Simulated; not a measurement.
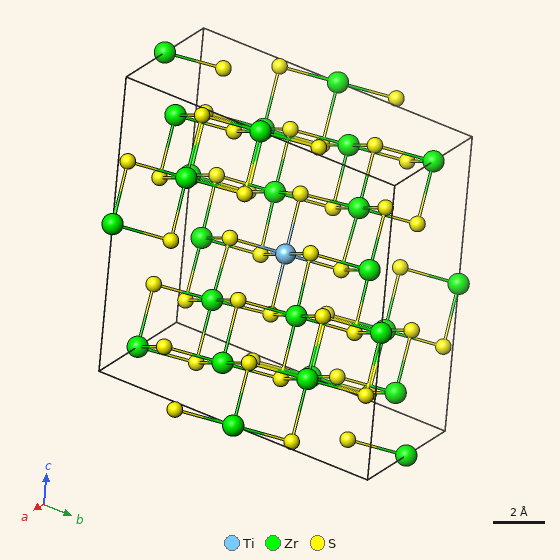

Ball-and-stick model, viewed slightly off an axis. The outline marks the supercell. The host is ZrS2, in a cell of 48 sites, and the cell is neutral.

Question: Describe the defect.

Answer: Titanium on a zirconium site (a substitutional impurity). It is bonded to six S in an octahedral arrangement at about 2.5 Å. Some metal-metal contacts may not be counted.

Level of theory: DFT PBE, scalar-relativistic, plane waves, PAW. Settings were a plane-wave cutoff of 420 eV, a 1×1×1 sampling of the Brillouin zone, Gaussian smearing of 0.01 eV, collinear spins.

Question: Does the defect carry a magnetic moment?

Answer: No net moment in this solution.

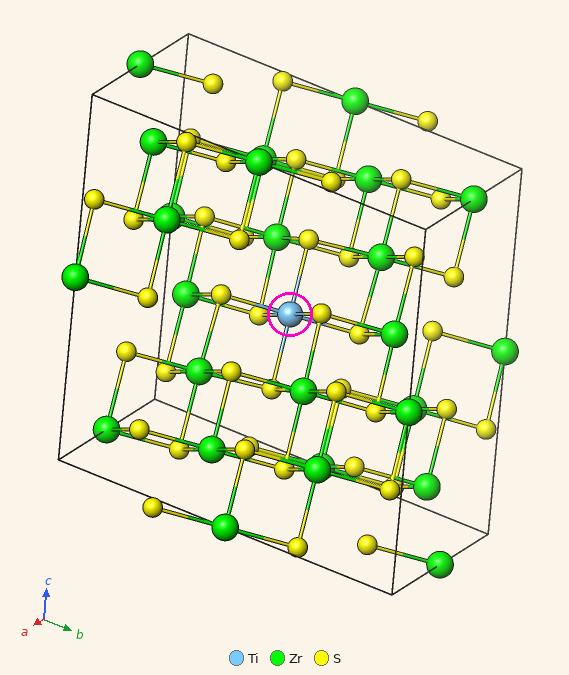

The same cell with a ring at the defect's site.

The atoms were relaxed in the host's cell with DFT PBE, scalar-relativistic, plane waves, PAW.

The PBE relaxation behind this (48 atoms in its input) took 38 s of wall time on 4 threads of Arm Neoverse V1, with a peak memory of 2.1 GiB. The machine was shared, and the program was a development build.
